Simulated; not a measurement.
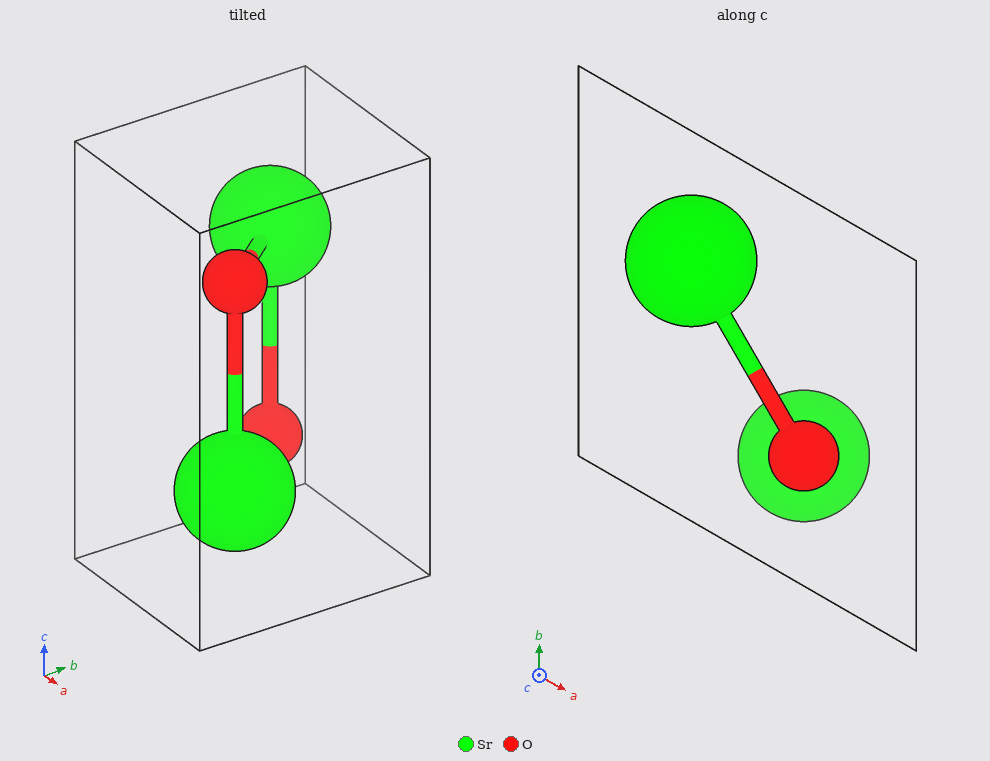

This ball-and-stick model is shown slightly off an axis and along the c axis. The parallelepiped is the conventional unit cell.

SrO, space group P6_3/mmc (No. 194), a = 4.27 Å, b = 4.27 Å, c = 5.14 Å, α = 90.00°, β = 90.00°, γ = 120.00°.

Level of theory and settings: DFT, r2SCANh, plane waves, PAW, plane-wave cutoff 500 eV, a 6×6×4 mesh of k-points, no spin polarisation.

Metal or not?

Answer. An insulator at this level, with a gap of 3.77 eV, direct.

What pressure does the calculation give for this cell?

Answer. The computed pressure is -0.4 GPa (stretched: it would shrink).

It goes back to a structure listed in the Materials Project. Earlier steps of the study may have refined or changed the cell and positions. A calculation with the program used it as input.

Cost: the r2SCANh single point behind this (4 atoms in its input) took 37 s on 2 threads of AMD EPYC 9R45 (Zen 5), with a peak memory of 1.6 GiB. The host was shared, so the time is rough. The program was a development build.
